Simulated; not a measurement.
Input

```
crystal:
  lattice:
    - [2.92473888, 0.0, 0.0]
    - [0.0, 2.92473888, 0.0]
    - [0.0, 0.0, 2.92473888]
  atoms:
    - { symbol: Ti, position: [0.0, 0.0, 0.0] }
    - { symbol: Al, position: [0.5, 0.5, 0.5] }
basis:
  ecutwfc: 500
kpoints:
  mp_grid: { grid: [16, 16, 16] }
hamiltonian:
  xc: r2scan
scf:
  occupations: { method: gaussian, width: 0.15 }
output:
  forces: true
  stress: true
  eigenvalues: true
  write_density: true
  write_potential: true
  elf: true
  volumetric_format: npy
```

Run with:

```sh
dft run input.yaml --threads 1 --pin off --max-ram 2560MiB --backend cpu --events-out ev --progress --plain --runs-dir out
```

Below, planes, directions and counts refer to the conventional cell (a = 2.92 Å, b = 2.92 Å, c = 2.92 Å, α = 90.00°, β = 90.00°, γ = 90.00°).

Space group Pm-3m; a structure from a database of computed crystals, not necessarily the ambient phase; changed on purpose from its base cell (strain -0.080 along x and y, -0.080 along z, atoms carried along); computed pressure about 47 GPa in this cell; computed without spin polarisation.

Level of theory: DFT r2SCAN, scalar-relativistic, plane waves, PAW.

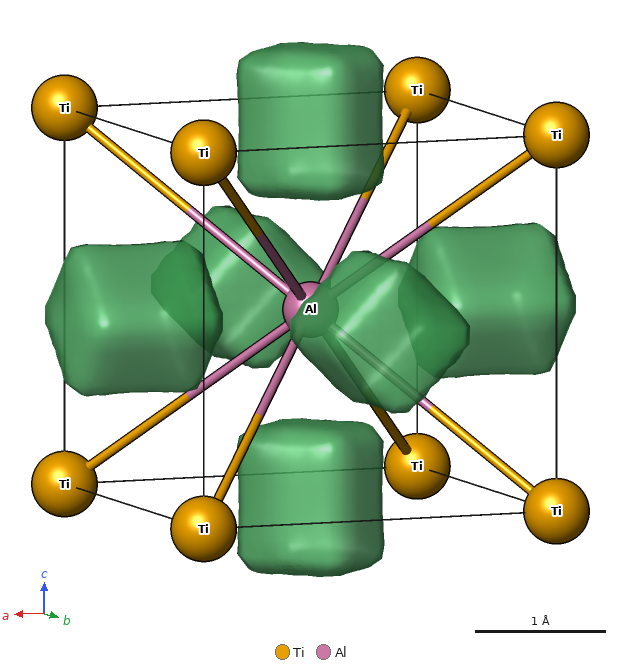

TiAl. Isosurface of the ELF at 0.65 (green), seen at an oblique angle. Core shells and regions of very low density are left out. Sticks mark near contacts.

Core electrons are frozen (PAW), and the valence fields are smoothed inside the atomic spheres.

**What do the ELF domains correspond to?**

At this value the surface marks out three pockets between the atoms, centred on no nucleus (multi-centre or interstitial), counted in one cell of 2 atoms. Any copies at cell faces, edges or corners count once. Profiles from the grid: Ti–Al (2.53 Å): the ELF is about 0.20 at the midpoint (no shared electron pair shows on this line).

Timing: the r2SCAN single point behind this (2 atoms in its input) took 8.9 s of wall time on one thread of Arm Neoverse V1, with a peak memory of 0.4 GiB. The host was shared with other jobs. The program was a development build.
